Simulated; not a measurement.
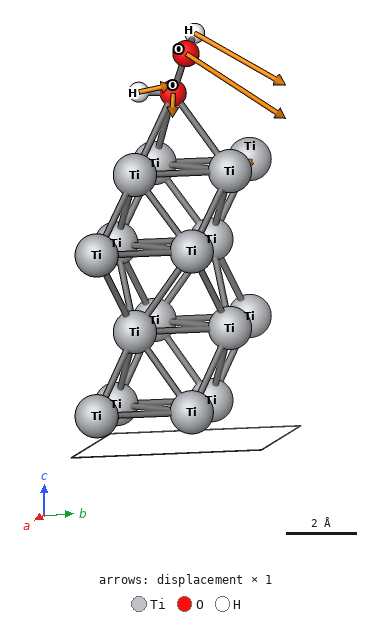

A constrained relaxation of a slab of composition Ti₈HO (cut from the P6_3/mmc phase). The starting structure is drawn; orange arrows show the displacements, at their true length.

Style: ball-and-stick. Shown: the cell of the calculation, outlined in the plane, without the vacuum (origin shifted), slightly off an axis.

Case: 1 H2O2 a cell, donor, over a hollow Ti-Ti-Ti site. The slab is the (0 0 1) face of Ti with H2O2 on it. 8 atoms are held fixed.

The calculation used DFT PBE+D3(BJ), scalar-relativistic, plane waves, PAW.

The input:
```yaml
crystal:
  lattice:
    - [5.772929951, 0.0, 0.0]
    - [-2.8864649755, 4.9995039918, 0.0]
    - [0.0, 0.0, 26.542623473]
  atoms:
    - { symbol: Ti, position: [0.3333333333, 0.1666666667, 0.3014020075] }
    - { symbol: Ti, position: [0.3333333333, 0.6666666667, 0.3014020075] }
    - { symbol: Ti, position: [0.8333333333, 0.1666666667, 0.3014020075] }
    - { symbol: Ti, position: [0.8333333333, 0.6666666667, 0.3014020075] }
    - { symbol: Ti, position: [0.1666666667, 0.3333333333, 0.3875668571] }
    - { symbol: Ti, position: [0.1666666667, 0.8333333333, 0.3875668571] }
    - { symbol: Ti, position: [0.6666666667, 0.3333333333, 0.3875668571] }
    - { symbol: Ti, position: [0.6666666667, 0.8333333333, 0.3875668571] }
    - { symbol: Ti, position: [0.3333333333, 0.1666666667, 0.4769465527] }
    - { symbol: Ti, position: [0.3333333333, 0.6666666667, 0.4769465527] }
    - { symbol: Ti, position: [0.8333333333, 0.1666666667, 0.4769465527] }
    - { symbol: Ti, position: [0.8333333333, 0.6666666667, 0.4769465527] }
    - { symbol: Ti, position: [0.1666666667, 0.3333333333, 0.5588849364] }
    - { symbol: Ti, position: [0.1666666667, 0.8333333333, 0.5588849364] }
    - { symbol: Ti, position: [0.6666666667, 0.3333333333, 0.5588849364] }
    - { symbol: Ti, position: [0.6666666667, 0.8333333333, 0.5588849364] }
    - { symbol: O, position: [0.1019539268, 0.0886419117, 0.6875346158] }
    - { symbol: O, position: [0.0, 0.0, 0.6425239935] }
    - { symbol: H, position: [-0.038349086, 0.1057529585, 0.705874928] }
    - { symbol: H, position: [-0.0636206051, -0.1943920906, 0.6435562954] }
basis:
  ecutwfc: 420
kpoints:
  mp_grid: { grid: [4, 4, 1] }
hamiltonian:
  xc: pbe
  dispersion: d3bj
scf:
  occupations: { method: gaussian, width: 0.1 }
output:
  forces: true
  eigenvalues: true
  write_density: true
  write_potential: true
  elf: true
  volumetric_format: npy
relax:
  adjacent_minimum: "off"
  f_tol: 0.04
  max_steps: 100
  constraints: [{ sites: [0, 1, 2, 3, 4, 5, 6, 7] }]
efield:
  axis: 3
  dipole_correction: true
  ramp_width: 0.04
```

Command:
```bash
dft run input.yaml --threads 4 --pin off --max-ram 10240MiB --backend cpu --events-out ev --progress --plain --runs-dir out
```

What happened in the run?

The atom that moves furthest is O17 (3.44 Å at 57° to the normal (−c side)). Largest moves by element: O 3.44 Å, H 3.15 Å, Ti 0.28 Å. The cell stays as it was. Among the contacts that change: Ti14–O17 5.355 → 2.135 Å, Ti16–O17 5.173 → 2.136 Å, O17–O18 1.317 → 3.336 Å, Ti13–O17 3.642 → 2.137 Å. New near contacts form, among them: Ti13–O17 (3.64 → 2.14 Å), Ti14–O17 (5.35 → 2.14 Å), Ti16–O17 (5.17 → 2.14 Å). Near contacts open, among them: O17–O18 (1.32 → 3.34 Å). Among the angles between lasting bonds that change: Ti14–O18–H20 68.0° → 127.4°, Ti16–O18–H20 80.2° → 127.5°, Ti13–O18–Ti14 62.7° → 86.7°. Over 27 geometry steps the energy falls by 8.219 eV per cell of the calculation. The largest force component left free by the constraints goes from 5.4 to 0.011 eV/Å. The run may lie on a higher electronic state than the lowest, so the end point isn't shown to be the ground-state structure.

Limits of the set-up: the periodic images lie only 5.8 Å apart, so the values are limited by the cell's size.

Time and hardware: the PBE+D3(BJ) relaxation behind this (20 atoms in its input) took 14 min of wall time on 4 threads of Intel Xeon Platinum 8375C (Ice Lake), with a peak memory of 2.4 GiB. The host was shared with other jobs. The program was a development build.
